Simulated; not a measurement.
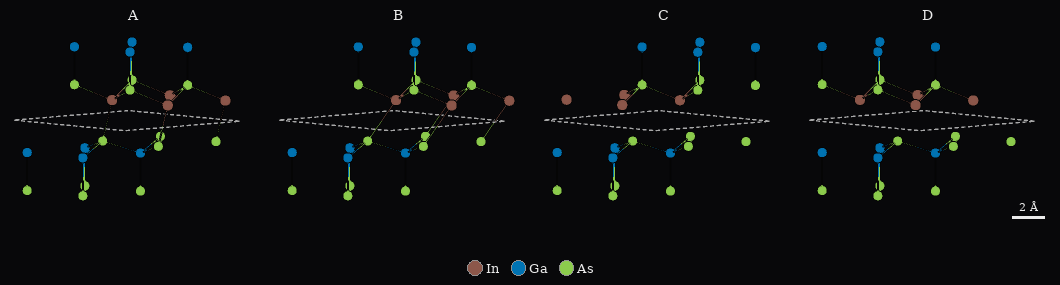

A scan of crystalline InGaAs2 (R3m) along one coordinate. The picture is a ball-and-stick view of the layers on both sides of the dashed plane, seen from the side, nearly along that plane.

Method: DFT r2SCAN, scalar-relativistic, plane waves, PAW. Set-up: plane-wave cutoff 500 eV; k-point mesh 9 × 9 × 2; occupations gaussian; smearing width 0.03 eV; no spin polarisation. Energies (free energies at the smearing named) are counted from the relaxed crystal.

What is being scanned?

Answer. The crystal above a cut along the (0 0 −1) plane of the conventional cell (between a plane of As below and one of In above, 2.64 Å apart) is slid rigidly by fractions of an in-plane lattice vector 7.21 Å long (a generalised stacking fault). In the frames the slip is 0.083 (A), 0.25 (B), 0.417 (C), 0.667 (D). One cut stands in each cell, which starts 20.5 Å high; nothing is relaxed, and the dashed outline marks the cut. Their energies are 120 mJ/m², 1084 mJ/m², 1196 mJ/m², 1049 mJ/m².

Cost: 9 of the runs behind this (r2SCAN single point; inputs of 12 atoms) took 22 to 64 s of wall time each (median 50 s), on 2 threads of AMD EPYC 9R45 (Zen 5). The hosts were shared, so the times are rough. The program was a development build.
